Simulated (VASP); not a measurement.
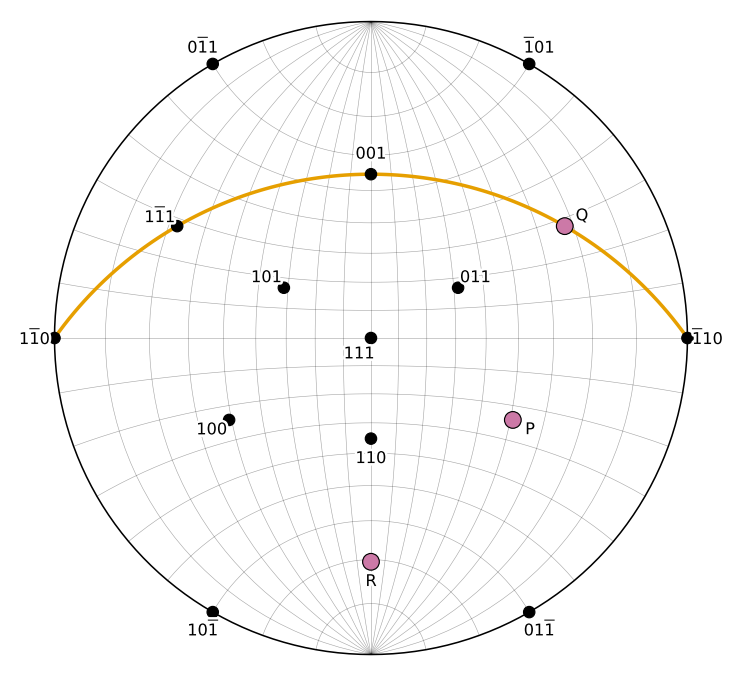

Stereographic projection of plane normals (upper hemisphere) centred on (1 1 1). Crystal: Cu2O, the end point of a relaxation with VASP Kohn-Sham DFT of a periodic cell, PBE, VASP PAW PBE potentials, recommended (VASP 6.6.1). All values are computed from the atomic coordinates in the standard setting (tolerance 0.002 Å).

a = 4.307 Å, b = 4.307 Å, c = 4.307 Å, α = 90.00°, β = 90.00°, γ = 90.00°.

Index the poles marked P, Q, R.

Answer. P is (0 1 0), 54.7° from the centre; Q is (−1 1 1), 70.5° from the centre; R is (1 1 −1), 70.5° from the centre.

Which zone does the coloured great circle trace?

Answer. The zone [1 1 0]: its poles satisfy h + k = 0.

What is the angle between the normals of (0 1 −1) and (1 1 0), and what are their d_hkl = 1/|g|?

Answer. 60.0°; d = 3.046 Å and 3.046 Å.

The PBE cell relaxation behind this (6 atoms in its input) needed 2.6 min of wall time on one MPI rank of Intel Xeon Platinum 8559C (Emerald Rapids). Command: `mpirun -np 1 vasp_std > vasp.out`. The host was shared with other jobs.
